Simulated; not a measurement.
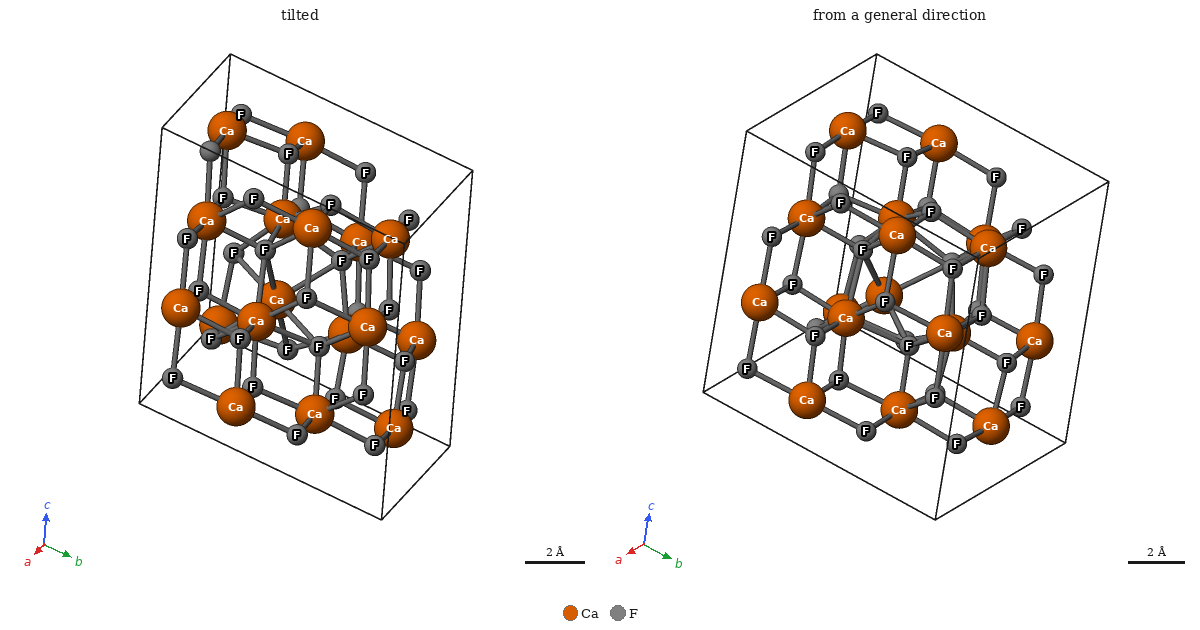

Drawn in the ball-and-stick manner and seen slightly off an axis and from a general direction. The edges of the supercell are marked. The host is CaF2, in a cell of 48 sites, and the cell is neutral.

What defect is present?

Answer. Calcium on a fluorine site (an antisite). It is bonded to six F in an octahedral arrangement at about 2.7 Å.

Run with an electronic-structure code, DFT PBE, scalar-relativistic, plane waves, PAW and these settings: wavefunction cutoff 420 eV, Brillouin-zone sampling on a 2×2×2 mesh, Gaussian smearing of 0.01 eV, collinear spins.

Does the defective cell carry a moment?

Answer. Yes, a net moment of 3.0 μB per cell in this solution, though bands are partly filled on the k-mesh, so it needn't be a moment of the defect.

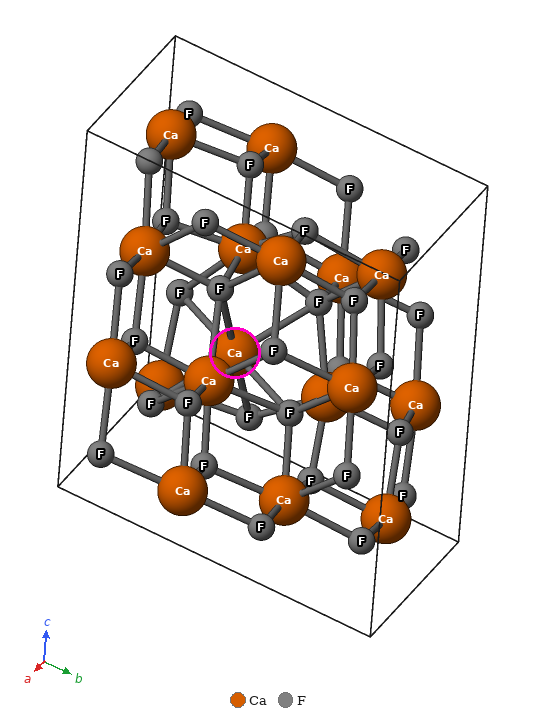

The same cell with a ring at the defect's site.

The atoms were relaxed in the host's cell with the program, DFT PBE, scalar-relativistic, plane waves, PAW.

Timing: a run of the PBE relaxation behind this (48 atoms in its input) took 4.8 min of wall time on 4 threads of Arm Neoverse V2, with a peak memory of 3.1 GiB. The machine was shared with other jobs. The program was a development build.
